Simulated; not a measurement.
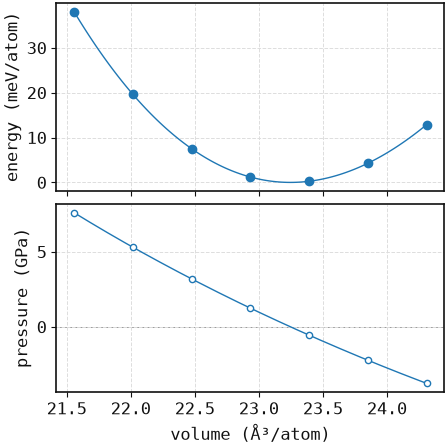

The picture above shows the energy and pressure against volume for Zr, space group Fm-3m (No. 225).

Cell as given: a = 3.189 Å, b = 3.189 Å, c = 3.189 Å, α = 60.00°, β = 60.00°, γ = 60.00°; 1 atom.

How it was computed, with an electronic-structure code: all-electron LAPW DFT, no spin polarisation; energies at scaled volumes of the given cell, shape and fractions fixed, counted from the fit's minimum, third-order Birch-Murnaghan fit. Level: PBE.

k mesh 10×10×10; occupations Fermi–Dirac; smearing width 0.05 eV; potentials all electron LAPW, scalar relativistic; program settings basis error eV/atom 0.0005.

Give the values behind the plot as a table.

```csv
volume (Å³/atom),energy (meV/atom),pressure (GPa)
21.56,38.02,7.60
22.02,19.62,5.30
22.47,7.51,3.19
22.93,1.20,1.24
23.39,0.26,-0.56
23.85,4.27,-2.23
24.31,12.88,-3.77
```

Timing: the PBE equation of state behind this took 25 s of wall time on one thread of Arm Neoverse V1. The host was shared, so the time is rough. The program was a development build.
